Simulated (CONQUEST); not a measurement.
## WTe$_{2}$: 7 runs along one coordinate

System: WTe$_{2}$ (Pmn2₁, 12 atoms in the cell).
Method: Kohn-Sham DFT of a periodic cell, LDA, PseudoDojo NC LDA, no spin polarisation (CONQUEST 1.3).

The 7 runs differ only in the geometry, by an even scaling of the cell at fixed fractional positions. The structure derives from an entry of the Crystallography Open Database.

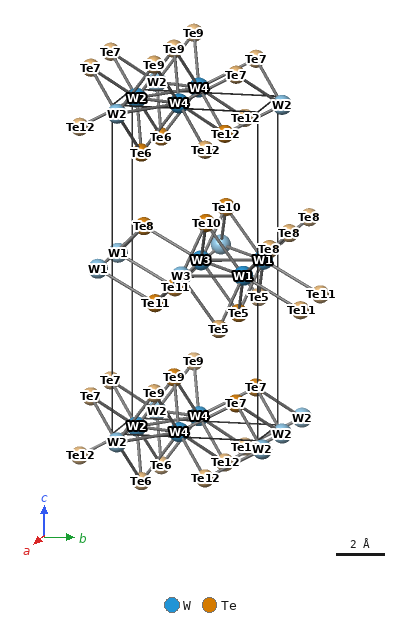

Figure 1. The structure of run 4 (ball-and-stick view of the cell of the calculation, seen slightly off an axis; neighbours outside the cell are drawn fainter; atoms are numbered from 1 in the order of the input).

### Input of run 4
```
IO.Title Te2W
IO.Coordinates coords.dat
IO.FractionalAtomicCoords T
IO.Iprint 2
IO.Iprint_init 1
General.NumberOfSpecies 2
General.PseudopotentialType hamann
AtomMove.TypeOfRun static
AtomMove.FullStress T
Grid.PointsAlongX 36
Grid.PointsAlongY 60
Grid.PointsAlongZ 144
DM.SolutionMethod diagon
Diag.MPMesh T
Diag.GammaCentred T
Diag.MPMeshX 4
Diag.MPMeshY 3
Diag.MPMeshZ 1
Diag.kT 0.00183747
minE.SCTolerance 1e-6
SC.MaxIters 100
IO.AtomChargeOutput T
SC.KerkerPreCondition T
SC.KerkerFactor 0.3
SC.LinearMixingFactor 0.3
%block ChemicalSpeciesLabel
1 183.850 W
2 127.600 Te
%endblock
```

Command:
```bash
Conquest
```

Lattice vectors (Å) and fractional positions of run 4:
```
   3.496000    0.000000    0.000000
   0.000000    6.282000    0.000000
   0.000000    0.000000   14.070000
W   0.000000  0.900500  0.500000
W   0.500000  0.099500  0.000000
W   0.500000  0.541400  0.514900
W   0.000000  0.458600  0.014900
Te  0.500000  0.800200  0.360000
Te  0.000000  0.199800  0.860000
Te  0.000000  0.851700  0.110700
Te  0.500000  0.148300  0.610700
Te  0.500000  0.355900  0.155100
Te  0.000000  0.644100  0.655100
Te  0.000000  0.294100  0.403500
Te  0.500000  0.705900  0.903500
```

Run 5 has the same physical settings and fractional positions; its lattice vectors (Å) are:
```
   3.519153    0.000000    0.000000
   0.000000    6.323604    0.000000
   0.000000    0.000000   14.163182
```

### Results, with one run withheld

| run | volume per atom (Å³) | free energy per atom, from the lowest run given (meV) | pressure (GPa) |
| --- | --- | --- | --- |
| 1 | 24.205 | 28.75 | 7.27 |
| 2 | 24.720 | 10.42 | 4.23 |
| 3 | 25.235 | 1.25 | 1.54 |
| 4 | 25.750 | 0.00 | −0.78 |
| 5 | 26.265 | ? | ? |
| 6 | 26.780 | 18.78 | −4.92 |
| 7 | 27.295 | 37.30 | −6.56 |

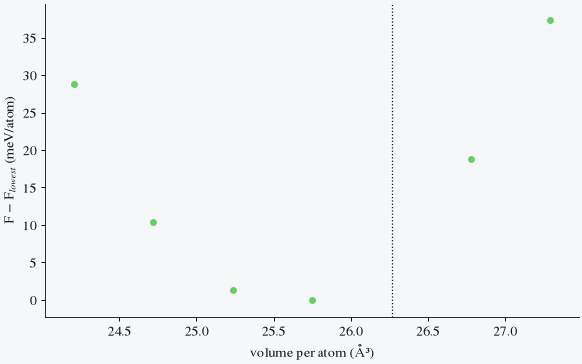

Figure 2. Free energy per atom of the runs given; the dotted line marks run 5.

What should run 5 give?

A cubic polynomial in V^(−2/3) (the Birch–Murnaghan form), fitted to the 6 runs given, misses them by at most 0.05 meV per atom. With x = V^(−2/3) − 0.11505 Å⁻², it reads F = −0.38667 − 530.04 x + 1.575e+06 x² + 2.1347e+06 x³ (meV per atom). At run 5 it gives 6.13 meV per atom, and the run itself gives 6.08. The slope of the fit gives a pressure −dF/dV of −2.95 GPa there, and the run prints −2.95 GPa. The fit has its minimum at 25.569 Å³ per atom, where V d²F/dV² gives 117 GPa. Cell shape and fractional positions are held, so this is the stiffness under even scaling; the relaxed bulk modulus wasn't computed and can be far lower in a crystal of layers, chains or molecules like this one.

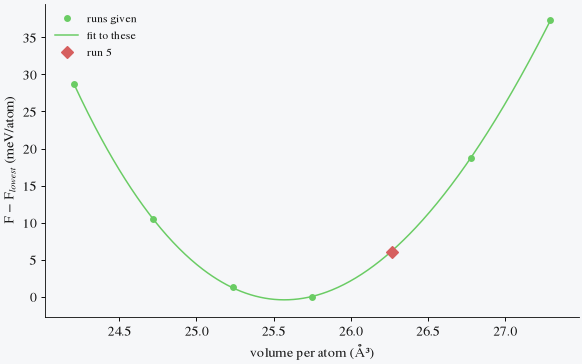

Figure 3. The fit and the withheld run.

### Some lines of the output (run 5)
```
[...]
          DFT Total Energy                 :     -1140.641260502175555 Ha
          Free Energy (E-TS)               :     -1140.642422570801045 Ha
          DFT Total Energy                 :     -1140.641280205956036 Ha
          Free Energy (E-TS)               :     -1140.642393303028030 Ha
          DFT Total Energy                 :     -1140.641341113186172 Ha
          Free Energy (E-TS)               :     -1140.642392104745113 Ha
          DFT Total Energy                 :     -1140.641344096532521 Ha
          Free Energy (E-TS)               :     -1140.642388958571928 Ha
          DFT Total Energy                 :     -1140.641350445374883 Ha
          Free Energy (E-TS)               :     -1140.642388707169403 Ha
          DFT Total Energy                 :     -1140.641351897310187 Ha
      | Free Energy as E-TS      =     -1140.642388707169403 Ha
      |* DFT total energy        =     -1140.641351897310187 Ha
    force: Average pressure:     -2.94758432 GPa
```

Notes: Spin–orbit coupling is left out, which matters for W. With a small basis of atomic orbitals these values can differ much from converged plane-wave results.

Time and hardware: 7 timed runs behind this (LDA equation of state) needed 2.7 to 4.6 min of wall time each (median 3.3 min), on one thread of AMD EPYC 7R43 (Zen 3). The hosts were shared, so the times are rough.
